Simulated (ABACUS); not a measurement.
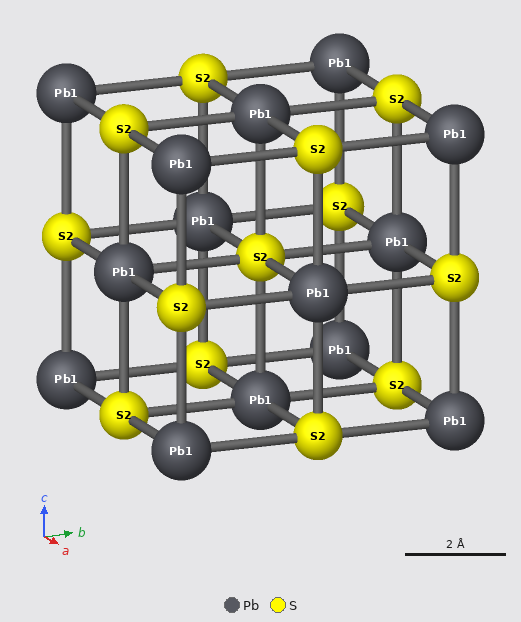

Figure 1. The structure (ball-and-stick view of the cell 4 times as large as that of the calculation, set on its symmetry axes, seen slightly off an axis; atoms are numbered from 1 in the order of the input).

# PbS: band-structure run (part 1 of 2)

- system: PbS (Fm-3m, 2 atoms in the cell)
- method: Kohn-Sham DFT of a periodic cell, WC, GBRV ultrasoft 1.5 PBEsol, no spin polarisation (ABACUS 3.10.1)

The structure derives from an entry of the Crystallography Open Database.

### Output
```
ABACUS v3.10.1

               Atomic-orbital Based Ab-initio Computation at UStc

 ------------------------------------------------------------------------------------

 READING GENERAL INFORMATION
                           global_out_dir = OUT.PbS/
                           global_in_card = INPUT
                               pseudo_dir = ./
                              orbital_dir =
                                    DSIZE = 4
                                    GSIZE = 1

 READING UNITCELL INFORMATION
                                    ntype = 2
                  lattice constant (Bohr) = 1.88973
              lattice constant (Angstrom) = 1

 READING ATOM TYPE 1
                               atom label = Pb
                      L=0, number of zeta = 1
                      L=1, number of zeta = 1
                      L=2, number of zeta = 1
             number of atom for this type = 1

 READING ATOM TYPE 2
                               atom label = S
                      L=0, number of zeta = 1
                      L=1, number of zeta = 1
                      L=2, number of zeta = 1
             number of atom for this type = 1

                        TOTAL ATOM NUMBER = 2
CARTESIAN COORDINATES ( UNIT =       1.889726124600 Bohr ).
    atom                   x                   y                   z     mag                  vx                  vy                  vz
tauc_Pb1            0.0000000000        0.0000000000        0.0000000000  0.0000        0.0000000000        0.0000000000        0.0000000000
tauc_S1            2.9657500000        2.9657500000        2.9657500000  0.0000        0.0000000000        0.0000000000        0.0000000000

                          Volume (Bohr^3) = 352.071
                             Volume (A^3) = 52.1715

 Lattice vectors: (Cartesian coordinate: in unit of a_0)
                   +0            +2.96575            +2.96575
             +2.96575                  +0            +2.96575
             +2.96575            +2.96575                  +0
 Reciprocal vectors: (Cartesian coordinate: in unit of 2 pi/a_0)
            -0.168591           +0.168591           +0.168591
            +0.168591           -0.168591           +0.168591
            +0.168591           +0.168591           -0.168591
 The esolver type has been set to : ksdft_pw

                PAO radial cut off (Bohr) = 10

 Read in pseudopotential file is pb_pbesol_v1.uspp.F.UPF
                     pseudopotential type = US
          exchange-correlation functional = PBEsol
                 nonlocal core correction = 1
                        valence electrons = 14
                                     lmax = 2
                           number of zeta = 3
                     number of projectors = 6
                           L of projector = 0
                           L of projector = 0
                           L of projector = 1
                           L of projector = 1
                           L of projector = 2
                           L of projector = 2
 XC functional updated to : wc
          exchange-correlation functional = WC
                PAO radial cut off (Bohr) = 10

 Read in pseudopotential file is s_pbesol_v1.4.uspp.F.UPF
                     pseudopotential type = US
          exchange-correlation functional = PBEsol
                 nonlocal core correction = 1
                        valence electrons = 6
                                     lmax = 2
                           number of zeta = 2
                     number of projectors = 6
                           L of projector = 0
                           L of projector = 0
                           L of projector = 1
                           L of projector = 1
                           L of projector = 2
                           L of projector = 2
 XC functional updated to : wc
          exchange-correlation functional = WC
     initial pseudo atomic orbital number = 13

 SETUP THE ELECTRONS NUMBER
            electron number of element Pb = 14
      total electron number of element Pb = 14
             electron number of element S = 6
       total electron number of element S = 6
            AUTOSET number of electrons:  = 20
                           occupied bands = 10
                                   NBANDS = 20
                                   NLOCAL = 18

%%%%%%%%%%%%%%%%%%%%%%%%%%%%%%%%%%%%%%%%%%%%%%%%%%%%%%%%%%%%%%%%%%%%%%%%%%%%%%%%%%%%%%%%%%%%%%%%%%%%%%%%%%
 Warning: the number of valence electrons in pseudopotential > 4 for Pb: [Xe] 4f14 5d10 6s2 6p2
 Pseudopotentials with additional electrons can yield (more) accurate outcomes, but may be less efficient.
 If you're confident that your chosen pseudopotential is appropriate, you can safely ignore this warning.
%%%%%%%%%%%%%%%%%%%%%%%%%%%%%%%%%%%%%%%%%%%%%%%%%%%%%%%%%%%%%%%%%%%%%%%%%%%%%%%%%%%%%%%%%%%%%%%%%%%%%%%%%%

 SETUP THE PLANE WAVE BASIS
 energy cutoff for charge/potential (unit:Ry) = 160
            fft grid for charge/potential = [ 32, 32, 32 ]
                        fft grid division = [ 1, 1, 1 ]
        big fft grid for charge/potential = [ 45, 45, 45 ]
                                     nbxx = 91125
                                     nrxx = 32768

 SETUP PLANE WAVES FOR CHARGE/POTENTIAL
                    number of plane waves = 12039
                         number of sticks = 685

 PARALLEL PW FOR CHARGE/POTENTIAL
     PROC   COLUMNS(POT)             PW
        1            685          12039
 --------------- sum -------------------
        1            685          12039
                            number of |g| = 171
                                  max |g| = 14.4105
                                  min |g| = 0

 energy cutoff for dense charge/potential (unit:Ry) = 320
      fft grid for dense charge/potential = [ 45, 45, 45 ]
                                     nrxx = 91125

 SETUP PLANE WAVES FOR dense CHARGE/POTENTIAL
                    number of plane waves = 34015
                         number of sticks = 1393

 PARALLEL PW FOR dense CHARGE/POTENTIAL
     PROC   COLUMNS(POT)             PW
        1           1393          34015
 --------------- sum -------------------
        1           1393          34015
                            number of |g| = 341
                                  max |g| = 28.8778
                                  min |g| = 0

----------- Double Check Mixing Parameters Begin ------------
mixing_type: broyden
mixing_beta: 0.7
mixing_gg0: 1
mixing_gg0_min: 0.1
mixing_ndim: 8
----------- Double Check Mixing Parameters End ------------

 LATTICE VECTORS: (CARTESIAN COORDINATE: IN UNIT OF A0)
                   +0            +2.96575            +2.96575
             +2.96575                  +0            +2.96575
             +2.96575            +2.96575                  +0
                       right hand lattice = 1
                                   NORM_A = 4.1942
                                   NORM_B = 4.1942
                                   NORM_C = 4.1942
                           ALPHA (DEGREE) = 60
                           BETA  (DEGREE) = 60
                           GAMMA (DEGREE) = 60

 The lattice vectors have been changed (STRU_SIMPLE.cif)

(for optimal symmetric configuration:)
                             BRAVAIS TYPE = 3
                     BRAVAIS LATTICE NAME = 03. Cubic F (face-centered)
                                    ibrav = 3
                                    IBRAV = 3
                                  BRAVAIS = FACE CENTERED CUBIC
                       LATTICE CONSTANT A = 5.9315
Original cell was already a primitive cell.
                        ROTATION MATRICES = 48
              PURE POINT GROUP OPERATIONS = 48
                   SPACE GROUP OPERATIONS = 48
                              POINT GROUP = O_h
               POINT GROUP IN SPACE GROUP = O_h

 SETUP K-POINTS
                                    nspin = 1
                   Input type of k points = Monkhorst-Pack(Gamma)
                                   nkstot = 216
                       right hand lattice = 1
(for reciprocal lattice: )
                             BRAVAIS TYPE = 2
                     BRAVAIS LATTICE NAME = 02. Cubic I (body-centered)
                                    ibrav = 2
                       right hand lattice = 1
(for k-lattice: )
                             BRAVAIS TYPE = 2
                     BRAVAIS LATTICE NAME = 02. Cubic I (body-centered)
                                    ibrav = 2
                       right hand lattice = 1
                        ROTATION MATRICES = 48
                               nkstot_ibz = 16
K-POINTS REDUCTION ACCORDING TO SYMMETRY
     IBZ    DIRECT_X    DIRECT_Y    DIRECT_Z  WEIGHT  ibz2bz
       1  0.00000000  0.00000000  0.00000000  0.0046       0
       2  0.16666667  0.16666667  0.16666667  0.0370       1
       3  0.33333333  0.33333333  0.33333333  0.0370       2
       4  0.50000000  0.50000000  0.50000000  0.0185       3
       5  0.16666667  0.16666667  0.00000000  0.0278       7
       6  0.33333333  0.33333333  0.16666667  0.1111       8
       7  0.50000000  0.50000000  0.33333333  0.1111       9
       8  0.50000000  0.33333333  0.33333333  0.1111      10
       9  0.33333333  0.16666667  0.16666667  0.0556      11
      10  0.33333333  0.33333333  0.00000000  0.0278      14
      11  0.50000000  0.50000000  0.16666667  0.1111      15
      12 -0.33333333  0.33333333  0.33333333  0.0556      16
      13  0.50000000  0.50000000  0.00000000  0.0139      21
      14  0.50000000  0.33333333  0.16666667  0.1111      51
      15  0.50000000  0.33333333 -0.33333333  0.1111      52
      16  0.50000000  0.33333333 -0.16666667  0.0556      58

                               nkstot now = 16
[... K-POINTS DIRECT COORDINATES: 16 rows ...]

           k-point number in this process = 4
       minimum distributed K point number = 4
[... stars of the k points ...]

[... K-POINTS CARTESIAN COORDINATES: 4 rows ...]

[... K-POINTS DIRECT COORDINATES: 4 rows ...]

 SETUP PLANE WAVES FOR WAVE FUNCTIONS
     energy cutoff for wavefunc (unit:Ry) = 40
              fft grid for wave functions = [ 32, 32, 32 ]
                    number of plane waves = 1893
                         number of sticks = 199

 PARALLEL PW FOR WAVE FUNCTIONS
     PROC   COLUMNS(POT)             PW
        1            199           1893
 --------------- sum -------------------
        1            199           1893

 SETUP NONLOCAL PSEUDOPOTENTIALS IN PLANE WAVE BASIS
 Pb non-local projectors:
 projector 1 L=0
 projector 2 L=0
 projector 3 L=1
 projector 4 L=1
 projector 5 L=2
 projector 6 L=2
 S non-local projectors:
 projector 1 L=0
 projector 2 L=0
 projector 3 L=1
 projector 4 L=1
 projector 5 L=2
 projector 6 L=2
      TOTAL NUMBER OF NONLOCAL PROJECTORS = 36

 Init Non-Local PseudoPotential table :
 Init Non-Local-Pseudopotential done.

                                     npwx = 1502

 Make real space PAO into reciprocal space.
       max mesh points in Pseudopotential = 789
     dq(describe PAO in reciprocal space) = 0.01
                                    max q = 763

 number of pseudo atomic orbitals for Pb is 3
WARNING: norm of atomic wavefunction # 3 of atomic type Pb is 0.999472, renormalized

 number of pseudo atomic orbitals for S is 2
WARNING: norm of atomic wavefunction # 2 of atomic type S is 0.999996, renormalized

 -------------------------------------------
 SELF-CONSISTENT
 -------------------------------------------
                                 init_chg = atomic

 PW ALGORITHM --------------- ION=   1  ELEC=   1--------------------------------

 Notice: Threshold on eigenvalues was too large.
 hsover_error=0.2 > DRHO=0.11266
 Origin diag ethr = 0.01
 New diag ethr = 0.000563298

 Density error is 0.111884674157
                          Error Threshold = 0.000563298293109
----------------------------------------------------------
     Energy           Rydberg                 eV
----------------------------------------------------------
 E_KohnSham     -188.2870112507      -2561.7762123991
 E_Harris       -188.9152563823      -2570.3239259298
 E_Fermi        0.6089060748         8.2845921646
----------------------------------------------------------

 PW ALGORITHM --------------- ION=   1  ELEC=   2--------------------------------
```

Launch command: `OMP_NUM_THREADS=1 mpirun -np 4 abacus > log`.
